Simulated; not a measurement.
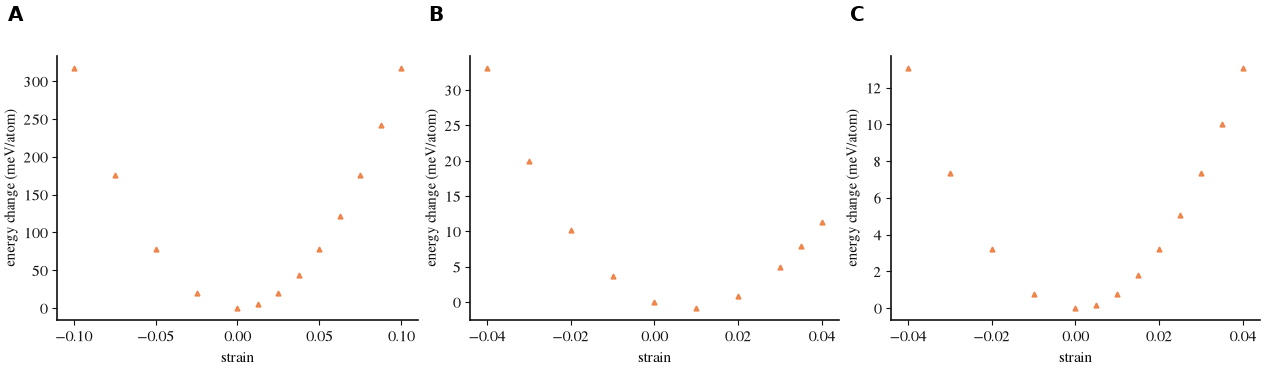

Each panel shows the energy change against strain for one of these solids: AlRu, Pm-3m (No. 221), 13.4 Å³/atom, strain pattern [0, 0, 1, 0, 0, 0]; BN, F-43m (No. 216), 6.0 Å³/atom, strain pattern [0, 0, 0, 0, 1, 0]; HfO₂, Fm-3m (No. 225), 11.2 Å³/atom, strain pattern [1, -1, 0, 0, 0, 0].

Computed with an electronic-structure code: homogeneous strain of a crystal along one Voigt pattern with engineering shear, fractional coordinates fixed, by plane-wave density functional theory with PAW datasets, free energies less that of the undisturbed cell; scalar-relativistic. Level: PBE, no spin polarisation.

Question: Which panel belongs to which solid?

Answer: A is HfO₂ (energy change from 0 meV/atom to 318 meV/atom); B is AlRu (energy change from −0.85 meV/atom to 33.13 meV/atom); C is BN (energy change from 0.00 meV/atom to 13.08 meV/atom).

For AlRu, limits of the calculation: reference crystal is not relaxed.

For BN, limits of the calculation: reference crystal is not relaxed.

For HfO₂, limits of the calculation: reference crystal is not relaxed.

Run times: 28 of the runs behind this (PBE single point; inputs of 2 to 3 atoms) needed 0.98 to 8.9 s of wall time each (median 4.2 s), on one thread of various AMD EPYC and Intel Xeon processors. The hosts were shared, so the times are rough. The program was a development build.
